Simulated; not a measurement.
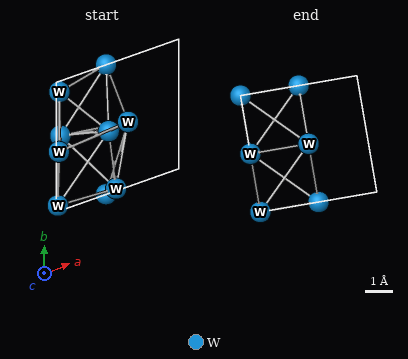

The structure of solid W (set up in P1) before (left) and after (right) a relaxation, at one scale.

A ball-and-stick model of the cell of the calculation, reduced to other axes, seen along the c axis. Lengths and directions refer to the drawn axes.

Case: all atoms moved at random, sigma 0.25 Å for each component; relaxed back.

Method: DFT PBEsol, scalar-relativistic, plane waves, PAW. Set-up: plane-wave cutoff 420 eV; k-point mesh 8 × 8 × 8; occupations gaussian; smearing width 0.15 eV; no spin polarisation; cell and atoms relaxed; force threshold 0.01 eV/Å; at most 80 steps.

> Summarise the run.

The run was cut off at its time limit before the program reported convergence, but its last step already meets the force threshold: the largest component is 0.0019 eV/Å against 0.01 eV/Å. The pressure is within 0.01 GPa of its target. A W atom moves most relative to the cell: 0.46 Å along −a. The drawn cell changes as follows: a 5.654 → 5.462 Å (−3.4 %), b 5.654 → 5.461 Å (−3.4 %), c 5.654 → 6.304 Å (+11.5 %), α 60.0° → 54.7°, β 60.0° → 54.7°, γ 60.0° → 70.5°; the volume changes by −1.9 %. Near-neighbour distances that change, for instance: W–W 4.803 → 3.154 Å, W–W 4.595 → 3.154 Å, W–W 4.132 → 3.154 Å, W–W 3.595 → 2.731 Å. New near contacts form, among them: W–W (4.13 → 3.15 Å). The space group (tolerance 0.01 Å) goes from P1 (No. 1) to Im-3m (No. 229). Over 8 geometry steps the energy falls by 14.415 eV per cell of the calculation. Largest force component: 12 eV/Å at the start, 0.0019 eV/Å at the end. Pressure: 53.65 GPa at the start and 0.01 GPa at the end.

Run time: the PBEsol cell relaxation behind this (8 atoms in its input) was stopped at its time limit after 17 min of wall time on 2 threads of Arm Neoverse V2, with a peak memory of 1.7 GiB. Command: `dft run input.yaml --threads 2 --pin off --max-ram 5120MiB --backend cpu --events-out ev --progress --plain --runs-dir out`. The host was shared, so the time is rough. The program was a development build.
